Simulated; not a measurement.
# Geometry relaxation, with input and output: TaN (part 2 of 2)

TaN (P-6m2, 2 atoms in the cell); DFT PBEsol, scalar-relativistic, plane waves, PAW, no spin polarisation; cutoff 420 eV, 24×24×18 k-mesh, Gaussian smearing of 0.1 eV. The structure derives from an entry of the Crystallography Open Database. It belongs to a series of runs on one base structure; here: biaxial strain in the a-b plane, c and atoms relaxed: +3.0 %.

Output, continued
```
SCF iter   1: F=—  HF=-10187.551389 eV  |F-HF|=—  |Δ(HF+E_count)|=         —  Δρ=1.69e-5  dr2=6.10e-8  ethr=2.95e-10  ⟨swp⟩=2.0  Hψ=48306  notcnv=0
preconditioner: auto → none  [metal: Δε(μ)=0.001 eV  Ē_g=10.758 eV  σ=0.100 eV  W_gap=0.01  n_scr=8 (ndim 8)  ℏωp=24.9 eV  f_vac=0.000  D(μ)=0.08/eV (n_scr^D=0)]
iter 2 did not close the SCF: its close was put off for the readings that it lacked (scf_convergence_deferred on its scf_iter line)
SCF iter   2: F=-10187.551409 eV  HF=-10187.551409 eV  |F-HF|=1.25e-9  |Δ(HF+E_count)|=   1.94e-5  Δρ=4.59e-6  dr2=3.27e-9  ethr=2.95e-10  ⟨swp⟩=2.2  Hψ=10799  notcnv=0
iter 3 did not close the SCF: its close was put off for the readings that it lacked (scf_convergence_deferred on its scf_iter line)
SCF iter   3: F=-10187.551409 eV  HF=-10187.551409 eV  |F-HF|=2.91e-11  |Δ(HF+E_count)|=  6.15e-10  Δρ=1.09e-6  dr2=1.02e-10  ethr=1.82e-11  ⟨swp⟩=2.1  Hψ=10367  notcnv=0
iter 4 did not close the SCF: its close was put off for the readings that it lacked (scf_convergence_deferred on its scf_iter line)
SCF iter   4: F=-10187.551409 eV  HF=-10187.551409 eV  |F-HF|=1.82e-12  |Δ(HF+E_count)|=  5.46e-11  Δρ=1.65e-7  dr2=3.24e-12  ethr=1.00e-12  ⟨swp⟩=2.3  Hψ=10221  notcnv=0
iter 5 did not close the SCF: its close was put off for the readings that it lacked (scf_convergence_deferred on its scf_iter line)
SCF iter   5: F=-10187.551409 eV  HF=-10187.551409 eV  |F-HF|=0.00e0  |Δ(HF+E_count)|=    0.00e0  Δρ=2.38e-8  dr2=6.01e-14  ethr=1.00e-12  ⟨swp⟩=1.0  Hψ=7930  notcnv=0
SCF iter   6: F=-10187.551409 eV  HF=-10187.551409 eV  |F-HF|=1.82e-12  |Δ(HF+E_count)|=  1.82e-12  Δρ=1.01e-8  dr2=1.40e-14  ethr=1.00e-12  ⟨swp⟩=3.5  Hψ=28201  notcnv=0
SCF 6 converged in 6 iterations: F = -10187.551409 eV  dr2 = 1.40e-14
relax step   6: F+E_penalty+E_count = -10187.55140887 eV  Δ(F+E_penalty+E_count) = +4.787e-6 eV  max|allowed force component| = 7.401e-17 eV/Å  Δτ_max = 0.0000 Å  P = -14.690 GPa  Ω = 22.321 Å³  energy of the carried Pulay correction = -5.179e-6 eV  fix = [a, b, gamma]  reactions: a -22.035, b -22.035 GPa  (6 SCF iters, accepted)
iter 1 solved again at ethr=9.53e-8 eV; its pass at ethr=3.10e-3 eV (dr2=1.72e-5 eV) is discarded
SCF iter   1: F=—  HF=-10187.551394 eV  |F-HF|=—  |Δ(HF+E_count)|=         —  Δρ=1.44e-6  dr2=3.39e-10  ethr=9.53e-8  ⟨swp⟩=3.1  Hψ=62757  notcnv=0
eigensolver tolerance schedule: the retry pair's looser diagonalisation over-reported the residual by 50651.92 of it (diagonalisation noise at an unbounded share of the residual, at the tolerance the schedule requests for it); recorded, not acted on — ethr = c·dr2/N_el stays at c = 1.0e-1
SCF iter   2: F=—  HF=-10187.551414 eV  |F-HF|=—  |Δ(HF+E_count)|=   2.00e-5  Δρ=7.92e-7  dr2=1.52e-10  ethr=1.88e-12  ⟨swp⟩=3.9  Hψ=19206  notcnv=0
SCF iter   3: F=—  HF=-10187.551414 eV  |F-HF|=—  |Δ(HF+E_count)|=  2.36e-11  Δρ=4.89e-7  dr2=5.33e-11  ethr=1.00e-12  ⟨swp⟩=1.0  Hψ=7930  notcnv=0
iter 4 did not close the SCF: its close was put off for the readings that it lacked (scf_convergence_deferred on its scf_iter line)
SCF iter   4: F=-10187.551414 eV  HF=-10187.551414 eV  |F-HF|=1.82e-12  |Δ(HF+E_count)|=  1.82e-11  Δρ=5.95e-8  dr2=4.43e-13  ethr=1.00e-12  ⟨swp⟩=1.0  Hψ=7941  notcnv=0
iter 5 did not close the SCF: its close was put off for the readings that it lacked (scf_convergence_deferred on its scf_iter line)
SCF iter   5: F=-10187.551414 eV  HF=-10187.551414 eV  |F-HF|=5.46e-12  |Δ(HF+E_count)|=  1.82e-12  Δρ=9.84e-9  dr2=1.02e-14  ethr=1.00e-12  ⟨swp⟩=1.0  Hψ=7930  notcnv=0
iter 6 did not close the SCF: its close was put off for the readings that it lacked (scf_convergence_deferred on its scf_iter line)
SCF iter   6: F=-10187.551414 eV  HF=-10187.551414 eV  |F-HF|=1.82e-12  |Δ(HF+E_count)|=  1.82e-12  Δρ=7.80e-9  dr2=1.34e-14  ethr=1.00e-12  ⟨swp⟩=1.0  Hψ=7930  notcnv=0
iter 7 did not close the SCF: its close was put off for the readings that it lacked (scf_convergence_deferred on its scf_iter line)
SCF iter   7: F=-10187.551414 eV  HF=-10187.551414 eV  |F-HF|=1.82e-12  |Δ(HF+E_count)|=  1.82e-12  Δρ=1.91e-9  dr2=6.87e-16  ethr=1.00e-12  ⟨swp⟩=1.0  Hψ=7930  notcnv=0
SCF iter   8: F=-10187.551414 eV  HF=-10187.551414 eV  |F-HF|=1.82e-12  |Δ(HF+E_count)|=    0.00e0  Δρ=1.13e-9  dr2=2.86e-16  ethr=1.00e-12  ⟨swp⟩=2.1  Hψ=20919  notcnv=0
SCF 7 converged in 8 iterations: F = -10187.551414 eV  dr2 = 2.86e-16
relax step   7: F+E_penalty+E_count = -10187.55141363 eV  Δ(F+E_penalty+E_count) = -4.760e-6 eV  max|allowed force component| = 7.401e-17 eV/Å  Δτ_max = 0.0000 Å  P = -14.690 GPa  Ω = 22.321 Å³  fix = [a, b, gamma]  reactions: a -22.035, b -22.035 GPa  stress off target by 6.67e-4 GPa on what of the cell is left free  SCF on the basis re-selected at this cell (its energy is not comparable with the rows above)  (8 SCF iters)
```

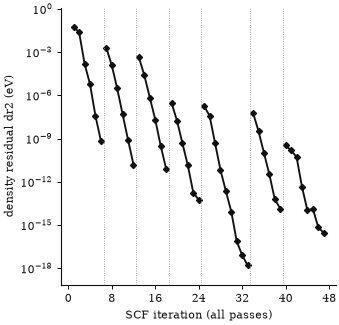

Fig. 1: Convergence of the self-consistent field: density residual dr2 against the SCF iteration. The dotted lines part the SCF passes of the relaxation: geometry steps, rejected trials and re-solves on a re-selected basis. The 7 passes take 6 to 9 iterations each, 47 in all.

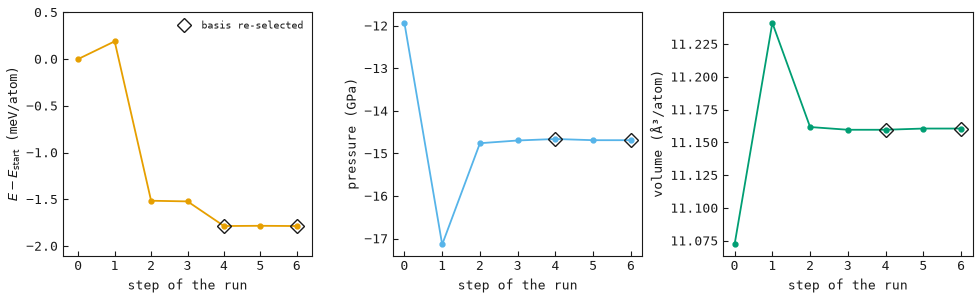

Fig. 2: Progress of the relaxation, step by step (the first geometry is step 0 here and step 1 in the log).

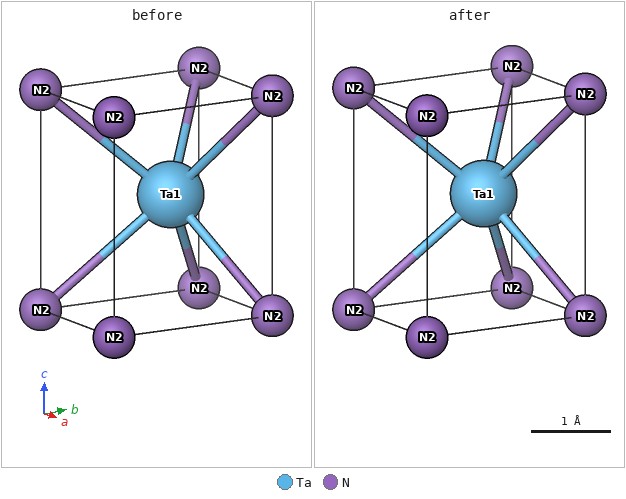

Fig. 3: Before (left) and after (right) the relaxation, at one scale (ball-and-stick view of the cell of the calculation, seen slightly off an axis). Over 4 geometry steps the energy falls by 1.8 meV per atom. All forces vanish by symmetry, so only the cell relaxes. The pressure goes from −11.93 to −14.69 GPa. The atoms keep their places relative to the cell (all moves are under 0.005 Å). The volume changes by +0.8 %, with a = b stay at 3.012 Å, c 2.819 → 2.842 Å (+0.8 %). Among the contacts that change: Ta1–Ta1 2.819 → 2.842 Å, Ta1–N2 2.238 → 2.245 Å. The space group stays P-6m2 (No. 187). The energy change given includes the shifts at the re-selections in mid-walk, which come without any move. A last SCF at the same geometry on a re-selected plane-wave basis shifts the energy by next to nothing (0.0 meV per atom). (Atoms are counted from 1 in the order of the input.)

```
basis re-selected at this cell: Δ(F+E_penalty+E_count) = -4.760e-6 eV, ΔP = +0.000 GPa vs the last step (what re-selecting the basis moved, of the pressure what is left beyond the Pulay correction that the steps carried, after the strain that the cell walked since its last selection, with what the two solves' SCF thresholds leave and, on support functions, any second-order correction that the steps lacked; it is no measure of the basis error at this ecutwfc). This SCF's stress stands 6.67e-4 GPa from its target on what of the cell is left free (relax.cell.stress_tol is 1.50e-2 GPa) and its largest allowed force component is 7.40e-17 eV/Å (relax.f_tol is 8.00e-3 eV/Å): within both
SCF converged after 8 iterations
Free energy (F): -10187.551414 eV
Harris-Foulkes:  -10187.551414 eV  (|F-HF|=1.82e-12)
Internal energy: -10187.551001 eV  (E = F + TS)
E sigma→0 (E₀):  -10187.551207 eV
Entropy (-TS):   -0.000413 eV (-0.206 meV/atom)
Fermi energy:    19.324700 eV
--- Per-component energies (eV) ---
  E_band       = -67.663818
  E_kinetic    = 496.554523
  E_local      = -632.304550  (includes V_loc(G=0)·N_el)
  E_nonlocal   = 62.032532
  E_hartree    = 210.606830
  E_xc         = -277.148320
  E_vxc        = -280.685626  (∫ρ·V_xc dr)
  E_paw        = -8394.955119  (= ΣΔE_a)
  E_vpaw       = -134.474543  (= ΣTr[D̂ρ^β])
  E_aug_tail   = 0.000187  (compensation charges beyond the density's cutoff)
  E_ewald      = -1652.578828
  E_core_change = 0.241745  (= ΣΔE_core)
  E_smearing   = -0.000413  (= −TS)
  E_closure    = 0.000000  (closes the sum)
  Σ components = -10187.551414   (vs F -10187.551414, Δ=0.00e0)
--- Forces (eV/Å), atoms counted from 1 ---
  atom   1  Ta     0.00000000     0.00000000     0.00000000
  atom   2  N      0.00000000     0.00000000     0.00000000
  max |Σ_I F_I| component: 3.70e-16 eV/Å
--- Stress (GPa, compression-positive) ---
      -22.034603      -0.000000      -0.000000
       -0.000000     -22.034603      -0.000000
       -0.000000       0.000000       0.000667
  P = ⅓ Tr σ = -14.6895 GPa (-146.895 kbar)
--- Band table (eV; the first three rows and the last of 610) ---
  k-point 0: bands = ["-49.1521", "-15.4103", "-15.3121", "-15.3121", "1.8191", "14.6032", "14.6032", "15.3328", "16.6914", "20.9660", "22.9537", "22.9537", "23.2034"]
  k-point 1: bands = ["-49.1503", "-15.4433", "-15.3093", "-15.3093", "1.8825", "14.6298", "14.6298", "15.1088", "16.8601", "21.0970", "22.3439", "22.3439", "23.6907"]
  k-point 2: bands = ["-49.1452", "-15.5370", "-15.3012", "-15.3012", "2.0673", "14.5554", "14.7068", "14.7068", "17.2963", "21.4471", "21.5951", "21.5951", "24.0675"]
  k-point 609: bands = ["-49.0322", "-16.1795", "-15.7713", "-15.7120", "3.8084", "11.2542", "12.7775", "15.5010", "19.0505", "23.2723", "24.0908", "25.8636", "26.5983"]
--- Relaxed structure (5 steps of the walk, 5 accepted, 2 SCFs on fresh bases) ---
  F+E_penalty+E_count = -10187.55141363 eV   max|allowed force component| = 7.401e-17 eV/Å   (the final SCF, on the basis selected at the relaxed cell)
  cell:  # Å, volume = 22.3211 Å³
    - [3.011708716075973, -2.8867491640860676e-11, -4.450677486569383e-19]
    - [-1.5058543580129864, 2.6082162569352416, 2.225338743247748e-19]
    - [-4.165974793749332e-19, 1.2889399702873377e-34, 2.8415688041345177]
  atoms:
    - { symbol: Ta, position: [0.3333333333333333, 0.6666666666666665, 0.5] }
    - { symbol: N, position: [4.38670644341306e-56, -2.775557561562891e-17, 2.490771099522206e-36] }
```

Trajectory as extended XYZ (Å, eV, eV/Å), 7 frames, from step=1 to step=7
```
2
Lattice="3.0117 0.0000 0.0000 -1.5059 2.6082 0.0000 0.0000 0.0000 2.8191" Properties=species:S:1:pos:R:3:forces:R:3 step=1 energy=-10187.54784 pressure_GPa=-11.93
Ta    0.0000    1.7388    1.4095    0.0000   0.0000   0.0000
N     0.0000    0.0000    0.0000    0.0000   0.0000   0.0000
2
Lattice="3.0117 0.0000 0.0000 -1.5059 2.6082 0.0000 0.0000 0.0000 2.8621" Properties=species:S:1:pos:R:3:forces:R:3 step=2 energy=-10187.54746 pressure_GPa=-17.14
Ta    0.0000    1.7388    1.4310    0.0000   0.0000   0.0000
N     0.0000    0.0000    0.0000    0.0000   0.0000   0.0000
2
Lattice="3.0117 0.0000 0.0000 -1.5059 2.6082 0.0000 0.0000 0.0000 2.8419" Properties=species:S:1:pos:R:3:forces:R:3 step=3 energy=-10187.55087 pressure_GPa=-14.76
Ta    0.0000    1.7388    1.4209    0.0000   0.0000   0.0000
N     0.0000    0.0000    0.0000    0.0000   0.0000   0.0000
2
Lattice="3.0117 0.0000 0.0000 -1.5059 2.6082 0.0000 0.0000 0.0000 2.8413" Properties=species:S:1:pos:R:3:forces:R:3 step=4 energy=-10187.55089 pressure_GPa=-14.70
Ta    0.0000    1.7388    1.4207    0.0000   0.0000   0.0000
N     0.0000    0.0000    0.0000    0.0000   0.0000   0.0000
2
Lattice="3.0117 0.0000 0.0000 -1.5059 2.6082 0.0000 0.0000 0.0000 2.8413" Properties=species:S:1:pos:R:3:forces:R:3 step=5 energy=-10187.55141 pressure_GPa=-14.66
Ta    0.0000    1.7388    1.4207    0.0000   0.0000   0.0000
N     0.0000    0.0000    0.0000    0.0000   0.0000   0.0000
2
Lattice="3.0117 0.0000 0.0000 -1.5059 2.6082 0.0000 0.0000 0.0000 2.8416" Properties=species:S:1:pos:R:3:forces:R:3 step=6 energy=-10187.55141 pressure_GPa=-14.69
Ta    0.0000    1.7388    1.4208    0.0000   0.0000   0.0000
N     0.0000    0.0000    0.0000    0.0000   0.0000   0.0000
2
Lattice="3.0117 0.0000 0.0000 -1.5059 2.6082 0.0000 0.0000 0.0000 2.8416" Properties=species:S:1:pos:R:3:forces:R:3 step=7 energy=-10187.55141 pressure_GPa=-14.69
Ta    0.0000    1.7388    1.4208    0.0000   0.0000   0.0000
N     0.0000    0.0000    0.0000    0.0000   0.0000   0.0000
```

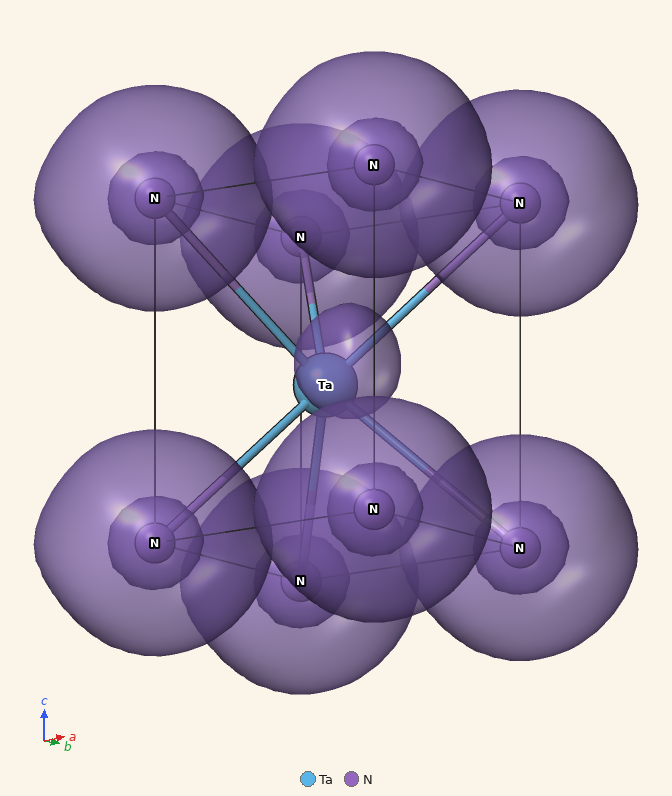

Fig. 4: Isosurface of the electron localisation function at 0.6 (purple), seen at an oblique angle. Core shells and regions of very low density are left out. Sticks mark near contacts. The outline is the cell set on symmetry axes. Values along some short contacts: Ta–N (2.25 Å): the ELF is about 0.20 at the midpoint; a polar contact without a shared pair, in a metal. Ta–Ta (2.84 Å): the ELF is about 0.30 at the midpoint (no localised pair between them). The fields are those of the smooth PAW valence density.

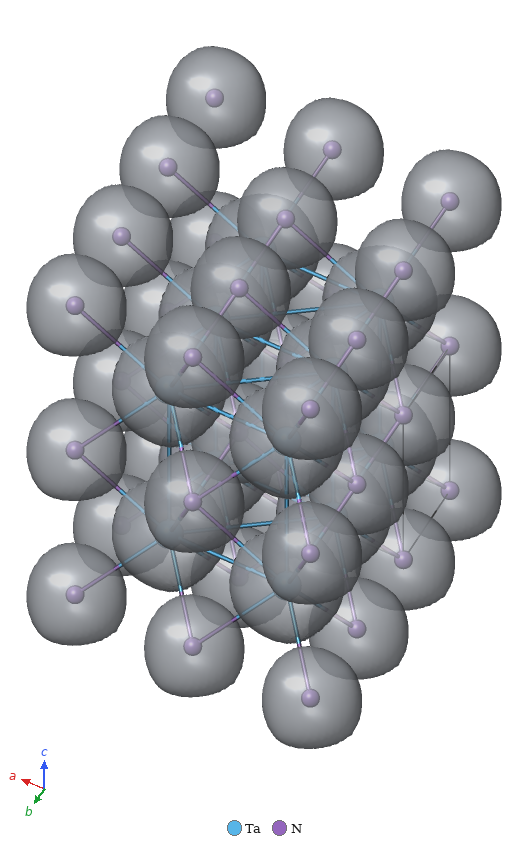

Fig. 5: Isosurface of the valence electron density at 0.6 e/Å³ (grey), seen at an oblique angle. Sticks mark near contacts. The outline is the cell set on symmetry axes. At this value the density breaks into separate islands; it holds about 75 % of the electrons treated as valence (semicore included). It is pinched off along the Ta–N (2.25 Å), Ta–Ta (2.84 Å) and Ta–Ta (3.01 Å) contacts. On the grid the lowest density along these lines, outside the cores, is 0.52 e/Å³ (Ta–N, 2.25 Å), 0.31 e/Å³ (Ta–Ta, 2.84 Å) and 0.27 e/Å³ (Ta–Ta, 3.01 Å).

This output came from the following input.

The input
```yaml
crystal:
  lattice:
    - [3.0117087161, 0.0, 0.0]
    - [-1.505854358, 2.6082162569, 0.0]
    - [0.0, 0.0, 2.8190545451]
  atoms:
    - { symbol: Ta, position: [0.3333333333, 0.6666666667, 0.5] }
    - { symbol: "N", position: [0.0, 0.0, 0.0] }
basis:
  ecutwfc: 420
kpoints:
  mp_grid: { grid: [24, 24, 18] }
hamiltonian:
  xc: pbesol
scf:
  occupations: { method: gaussian, width: 0.1 }
output:
  forces: true
  stress: true
  eigenvalues: true
  write_density: true
  write_potential: true
  elf: true
  volumetric_format: npy
relax:
  adjacent_minimum: "off"
  f_tol: 0.008
  max_steps: 40
  cell: { stress_tol: 0.015, fix: [a, b, gamma] }
```

Launch command:
```bash
dft run input.yaml --threads 1 --pin off --max-ram 2560MiB --backend cpu --events-out ev --progress --plain --runs-dir out
```

Summary

```tsv
quantity	value
outcome	converged
space group (tolerance 0.01 Å)	P-6m2 (187)
electrons treated	18
free energy	−10187.5514 eV
Fermi energy	19.325 eV
gap on the k-point mesh	none (metallic)
pressure	−14.69 GPa
final volume	22.32 Å³
largest force (length of the vector) at the end	under 0.001 eV/Å
final cell	a = 3.012 Å, b = 3.012 Å, c = 2.842 Å, α = 90.00°, β = 90.00°, γ = 120.00°
hardware	1 thread of Intel Xeon (Sapphire Rapids), 32 GiB of memory available, shared host
wall time	89 s
peak memory	0.61 GiB
```

Notes

Spin–orbit coupling is left out, which matters for Ta.
